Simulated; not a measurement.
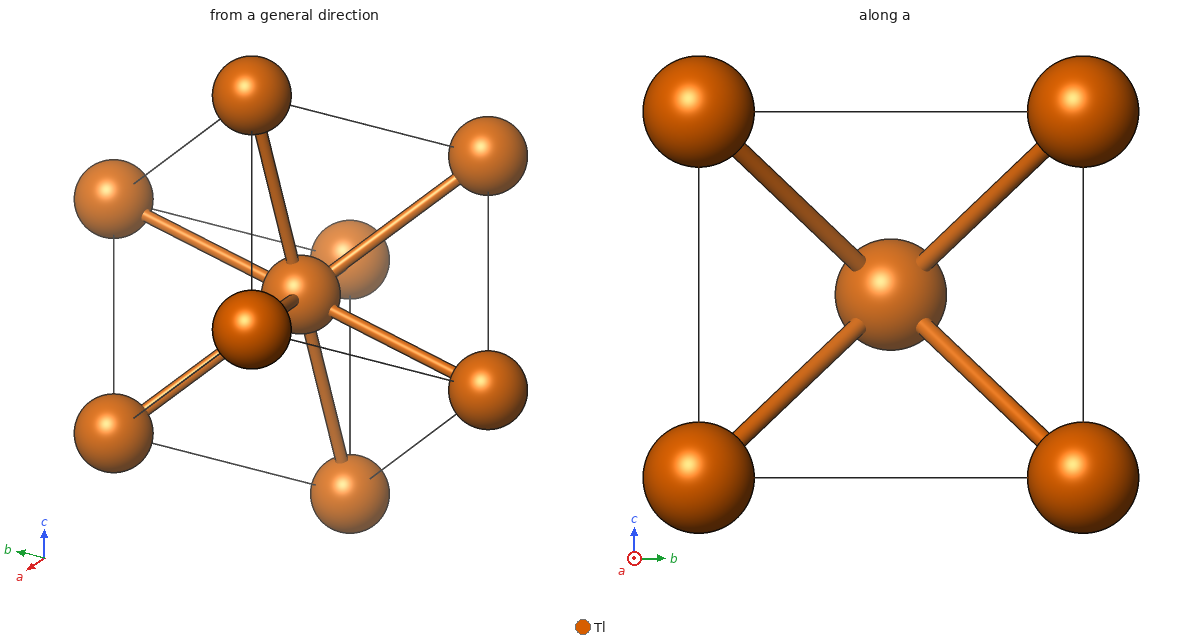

Shown here is a ball-and-stick view of the crystal, taken from a general direction and along the a axis. Thin lines show the conventional unit cell, with boundary atoms drawn in all their periodic places.

Unit-cell dimensions: a = 4.076 Å, b = 4.076 Å, c = 3.882 Å, α = 90.00°, β = 90.00°, γ = 90.00°.

Bond cut-offs: Tl–Tl up to 3.54 Å (cut-off distances).

> How many atoms belong to the cell?

2 (thallium), counting shared atoms by their share.

> Which Bravais lattice does it have?

Body-centred tetragonal.

> What space-group symmetry does the structure have?

I4/mmm (No. 139), with Tl on 2a.

> What lies around Tl?

Each Tl has eight Tl in a cubic arrangement at about 3.5 Å.

> Does the bonding give isolated units, chains, sheets or a framework?

The bonds build a three-dimensional framework.

Provenance: a structure as deposited in the Crystallography Open Database. The cell was then strained or its atoms displaced on purpose. A calculation with the program used it as input.

The PBE+D3(BJ) single point behind this needed 5.4 s on one thread (processor not recorded). The program was a development build.
